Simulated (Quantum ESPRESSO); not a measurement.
# HfN (P1) in Quantum ESPRESSO: convergence with SCF threshold

Aim: find how far SCF threshold must go before the results for HfN settle, at PBEsol. This setting moves, with any that are tied to it; all else stays.

Everything below comes from runs of Quantum ESPRESSO 7.5. Logs are shortened: lines on timing, memory, paths and dates and some standing lists are left out, and cuts for length are marked.

## (1) The cell of the first run

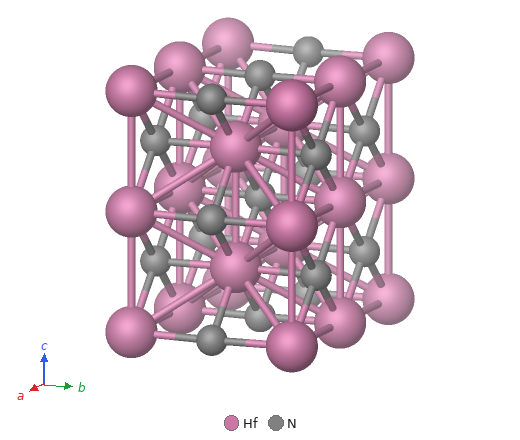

The structure, seen slightly off an axis (hafnium pink, nitrogen grey).

The cell isn't the ideal one: atoms moved at random, drawn with an rms of 0.02 Å.

## (2) With SCF threshold 0.001 Ry

Input file pw.in:

```
&CONTROL
  calculation = 'scf'
  prefix = 'pwscf'
  outdir = './tmp'
  pseudo_dir = './pseudo'
  tprnfor = .true.
  tstress = .true.
  disk_io = 'nowf'
/
&SYSTEM
  ibrav = 0
  nat = 2
  ntyp = 2
  ecutwfc = 84
  nbnd = 15
  occupations = 'smearing'
  smearing = 'mv'
  degauss = 0.00999582
/
&ELECTRONS
  conv_thr = 0.001
  electron_maxstep = 120
  mixing_beta = 0.5
/
ATOMIC_SPECIES
Hf   178.4900 Hf.upf
N     14.0070 N.upf
CELL_PARAMETERS angstrom
   0.0000000000    2.2560000000    2.2560000000
   2.2560000000    0.0000000000    2.2560000000
   2.2560000000    2.2560000000    0.0000000000
ATOMIC_POSITIONS crystal
Hf    -0.0036090000    0.0047080000    0.0016950000
N      0.4950000000    0.5041690000    0.4938940000
K_POINTS automatic
8 8 8 0 0 0
```

Potentials or basis: PseudoDojo 0.4.1 SR PBEsol standard.

Launch:

```console
$ OMP_NUM_THREADS=1 pw.x -in pw.in > pw.out
```

Wall time 70 s (1 thread of Arm Neoverse V1, shared host); peak memory 0.16 GiB.

Results:

```yaml
Free_energy: -1819.2804 eV
Pressure: 0.4 GPa
Largest_force: 0.335 eV/Å
Band_gap_on_the_k_mesh: none (metal or under the smearing width)
```

## (3) With SCF threshold 0.0001 Ry

pw.in: that of step 2 with these lines changed.

```diff
@@ -20,3 +20,3 @@
 &ELECTRONS
-  conv_thr = 0.001
+  conv_thr = 0.0001
   electron_maxstep = 120
```

Potentials or basis: PseudoDojo 0.4.1 SR PBEsol standard.

Launch:

```console
$ OMP_NUM_THREADS=1 pw.x -in pw.in > pw.out
```

Wall time 80 s (1 thread of Arm Neoverse V1, shared host); peak memory 0.17 GiB.

What came out:

```yaml
Free_energy: -1819.2807 eV
Pressure: -1.9 GPa
Largest_force: 0.332 eV/Å
Band_gap_on_the_k_mesh: none (metal or under the smearing width)
```

## (4) With SCF threshold 1e-05 Ry

pw.in: that of step 3 with these lines changed.

```diff
@@ -20,3 +20,3 @@
 &ELECTRONS
-  conv_thr = 0.0001
+  conv_thr = 1d-05
   electron_maxstep = 120
```

Launch:

```console
$ OMP_NUM_THREADS=1 pw.x -in pw.in > pw.out
```

Wall time 91 s (1 thread of Arm Neoverse V1, shared host); peak memory 0.17 GiB.

What came out:

```
Free energy            : -1819.2808 eV
Pressure               : -2.1 GPa
Largest force          : 0.331 eV/Å
Band gap on the k mesh : none (metal or under the smearing width)
```

## (5) With SCF threshold 1e-06 Ry

pw.in: that of step 4 with these lines changed.

```diff
@@ -20,3 +20,3 @@
 &ELECTRONS
-  conv_thr = 1d-05
+  conv_thr = 1d-06
   electron_maxstep = 120
```

Launch:

```console
$ OMP_NUM_THREADS=1 pw.x -in pw.in > pw.out
```

Wall time 1.7 min (1 thread of Arm Neoverse V1, shared host); peak memory 0.17 GiB.

Results:

```yaml
Free_energy: -1819.2808 eV
Pressure: -2.5 GPa
Largest_force: 0.331 eV/Å
Band_gap_on_the_k_mesh: none (metal or under the smearing width)
```

## (6) With SCF threshold 1e-07 Ry

pw.in: that of step 5 with these lines changed.

```diff
@@ -20,3 +20,3 @@
 &ELECTRONS
-  conv_thr = 1d-06
+  conv_thr = 1d-07
   electron_maxstep = 120
```

Potentials or basis: PseudoDojo 0.4.1 SR PBEsol standard.

Launch:

```console
$ OMP_NUM_THREADS=1 pw.x -in pw.in > pw.out
```

Run time: 1.7 min. Hardware: 1 thread of Arm Neoverse V1, shared host; peak memory 0.17 GiB.

It converged, with:

```
Free energy            : -1819.2808 eV
Pressure               : -2.5 GPa
Largest force          : 0.331 eV/Å
Band gap on the k mesh : none (metal or under the smearing width)
```

## (7) With SCF threshold 1e-08 Ry

pw.in: that of step 6 with these lines changed.

```diff
@@ -20,3 +20,3 @@
 &ELECTRONS
-  conv_thr = 1d-07
+  conv_thr = 1d-08
   electron_maxstep = 120
```

Launch:

```console
$ OMP_NUM_THREADS=1 pw.x -in pw.in > pw.out
```

Run time: 1.9 min. Hardware: 1 thread of Arm Neoverse V1, shared host; peak memory 0.17 GiB.

It converged, with:

| Item | Value |
| --- | --- |
| Free energy | -1819.2808 eV |
| Pressure | -2.5 GPa |
| Largest force | 0.331 eV/Å |
| Band gap on the k mesh | none (metal or under the smearing width) |

## (8) With SCF threshold 1e-10 Ry

pw.in: that of step 7 with these lines changed.

```diff
@@ -20,3 +20,3 @@
 &ELECTRONS
-  conv_thr = 1d-08
+  conv_thr = 1d-10
   electron_maxstep = 120
```

Launch:

```console
$ OMP_NUM_THREADS=1 pw.x -in pw.in > pw.out
```

Wall time 2.5 min (1 thread of Arm Neoverse V1, shared host); peak memory 0.17 GiB.

It converged, with:

```
Free energy            : -1819.2808 eV
Pressure               : -2.5 GPa
Largest force          : 0.331 eV/Å
Band gap on the k mesh : none (metal or under the smearing width)
```

## (9) With SCF threshold 1e-12 Ry

pw.in: that of step 8 with these lines changed.

```diff
@@ -20,3 +20,3 @@
 &ELECTRONS
-  conv_thr = 1d-10
+  conv_thr = 1d-12
   electron_maxstep = 120
```

Potentials or basis: PseudoDojo 0.4.1 SR PBEsol standard.

Launch:

```console
$ OMP_NUM_THREADS=1 pw.x -in pw.in > pw.out
```

pw.out:

```text
This program is part of the open-source Quantum ESPRESSO suite
     for quantum simulation of materials; please cite
[... 6 lines left out ...]
     --------------------
     sticks:   dense  smooth     PW     G-vecs:    dense   smooth      PW
     Sum         847     847    253                16145    16145    2733

     Using Slab Decomposition

     bravais-lattice index     =            0
     lattice parameter (alat)  =       6.0291  a.u.
     unit-cell volume          =     154.9687 (a.u.)^3
     number of atoms/cell      =            2
     number of atomic types    =            2
     number of electrons       =        17.00
     number of Kohn-Sham states=           15
     kinetic-energy cutoff     =      84.0000  Ry
     charge density cutoff     =     336.0000  Ry
     scf convergence threshold =      1.0E-12
     mixing beta               =       0.5000
     number of iterations used =            8  plain     mixing
     Exchange-correlation= PBESOL
                           (   1   4  10   8   0   0   0)

     celldm(1)=   6.029107  celldm(2)=   0.000000  celldm(3)=   0.000000
     celldm(4)=   0.000000  celldm(5)=   0.000000  celldm(6)=   0.000000

     crystal axes: (cart. coord. in units of alat)
               a(1) = (   0.000000   0.707107   0.707107 )
               a(2) = (   0.707107   0.000000   0.707107 )
               a(3) = (   0.707107   0.707107   0.000000 )

     reciprocal axes: (cart. coord. in units 2 pi/alat)
               b(1) = ( -0.707107  0.707107  0.707107 )
               b(2) = (  0.707107 -0.707107  0.707107 )
               b(3) = (  0.707107  0.707107 -0.707107 )

     PseudoPot. # 1 for Hf read from file:
     Hf.upf
     Pseudo is Norm-conserving + core correction, Zval = 12.0
     Generated using ONCVPSP code by D. R. Hamann
     Using radial grid of 1656 points,  8 beta functions with:
                l(1) =   0
                l(2) =   0
                l(3) =   1
                l(4) =   1
                l(5) =   2
                l(6) =   2
                l(7) =   3
                l(8) =   3

     PseudoPot. # 2 for N  read from file:
     N.upf
     Pseudo is Norm-conserving + core correction, Zval =  5.0
     Generated using ONCVPSP code by D. R. Hamann
     Using radial grid of 1058 points,  4 beta functions with:
                l(1) =   0
                l(2) =   0
                l(3) =   1
                l(4) =   1

     atomic species   valence    mass     pseudopotential
     Hf               12.00   178.49000     Hf( 1.00)
     N                 5.00    14.00700     N ( 1.00)

     No symmetry found

   Cartesian axes

     site n.     atom                  positions (alat units)
         1        Hf     tau(   1) = (   0.0045276  -0.0013534   0.0007771  )
         2        N      tau(   2) = (   0.7057371   0.6992537   0.7065192  )

     number of k points=   260  Marzari-Vanderbilt smearing, width (Ry)=  0.0100

     Number of k-points >= 100: set verbosity='high' to print them.

     Dense  grid:    16145 G-vectors     FFT dimensions: (  36,  36,  36)

     Initial potential from superposition of free atoms

     starting charge      16.9983, renormalised to      17.0000
     Starting wfcs are   14 randomized atomic wfcs +    1 random wfcs

     Self-consistent Calculation

     iteration #  1     ecut=    84.00 Ry     beta= 0.50
     Davidson diagonalization with overlap
     ethr =  1.00E-02,  avg # of iterations =  4.3

     total energy              =    -133.52417858 Ry
     estimated scf accuracy    <       0.49779358 Ry

     iteration #  2     ecut=    84.00 Ry     beta= 0.50
     Davidson diagonalization with overlap
     ethr =  2.93E-03,  avg # of iterations =  2.0

     total energy              =    -133.66800967 Ry
     estimated scf accuracy    <       0.24987560 Ry

     iteration #  3     ecut=    84.00 Ry     beta= 0.50
     Davidson diagonalization with overlap
     ethr =  1.47E-03,  avg # of iterations =  1.4
[... 57 lines left out ...]
     total energy              =    -133.71467132 Ry
     estimated scf accuracy    <          1.6E-10 Ry

     iteration # 12     ecut=    84.00 Ry     beta= 0.50
     Davidson diagonalization with overlap
     ethr =  9.51E-13,  avg # of iterations =  1.4

     total energy              =    -133.71467132 Ry
     estimated scf accuracy    <          2.6E-11 Ry

     iteration # 13     ecut=    84.00 Ry     beta= 0.50
     Davidson diagonalization with overlap
     ethr =  1.52E-13,  avg # of iterations =  2.0

     End of self-consistent calculation

     Number of k-points >= 100: set verbosity='high' to print the bands.

     the Fermi energy is    18.6376 ev

!    total energy              =    -133.71467132 Ry
     estimated scf accuracy    <          4.2E-13 Ry
     smearing contrib. (-TS)   =       0.00004141 Ry
     internal energy E=F+TS    =    -133.71471274 Ry

     The total energy is F=E-TS. E is the sum of the following terms:
     one-electron contribution =      -6.45572774 Ry
     hartree contribution      =      13.51074604 Ry
     xc contribution           =     -34.56250552 Ry
     ewald contribution        =    -106.20722551 Ry

     convergence has been achieved in  13 iterations

     Forces acting on atoms (cartesian axes, Ry/au):

     atom    1 type  1   force =    -0.00854692   -0.00942375   -0.00197402
     atom    2 type  2   force =     0.00854692    0.00942375    0.00197402

     Total force =     0.018207     Total SCF correction =     0.000000

     Computing stress (Cartesian axis) and pressure

          total   stress  (Ry/bohr**3)                   (kbar)     P=      -25.09
  -0.00016823   0.00000005   0.00000000          -24.75        0.01        0.00
   0.00000005  -0.00016619   0.00000000            0.01      -24.45        0.00
   0.00000000   0.00000000  -0.00017727            0.00        0.00      -26.08

=------------------------------------------------------------------------------=
   JOB DONE.
=------------------------------------------------------------------------------=
```

Wall time 2.7 min (1 thread of Arm Neoverse V1, shared host); peak memory 0.16 GiB.

What came out:

- Free energy: -1819.2808 eV
- Pressure: -2.5 GPa
- Largest force: 0.331 eV/Å
- Band gap on the k mesh: none (metal or under the smearing width)

## (10) Summary

| SCF threshold | energy less the tightest run, at zero smearing (meV/atom) | pressure (GPa) | largest force (eV/Å) | SCF cycles | CPU time (s) | peak memory (GiB) |
| --- | --- | --- | --- | --- | --- | --- |
| 0.001 Ry | 0.19 | 0.37 | 0.335 | 5 | 70 | 0.16 |
| 0.0001 Ry | 0.04 | -1.93 | 0.332 | 6 | 80 | 0.17 |
| 1e-05 Ry | 0.01 | -2.14 | 0.331 | 7 | 91 | 0.17 |
| 1e-06 Ry | 0.00 | -2.46 | 0.331 | 8 | 100 | 0.17 |
| 1e-07 Ry | 0.00 | -2.46 | 0.331 | 8 | 100 | 0.17 |
| 1e-08 Ry | 0.00 | -2.53 | 0.331 | 9 | 120 | 0.17 |
| 1e-10 Ry | 0.00 | -2.51 | 0.331 | 12 | 150 | 0.17 |
| 1e-12 Ry | 0.00 | -2.51 | 0.331 | 13 | 160 | 0.16 |

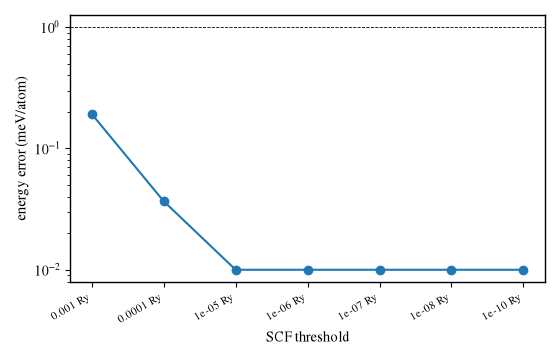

Size of the energy error against the tightest run, which is left out; errors under 0.01 meV/atom are drawn at 0.01, and the dashed line marks 1 meV/atom.

Against the tightest run, the energy stays within 1 meV/atom from 0.001 Ry on; the pressure stays within 0.1 GPa from 1e-06 Ry on; the largest force stays within 0.005 eV/Å from 0.001 Ry on. The tightest run that finished is the yardstick and may itself not be fully converged.
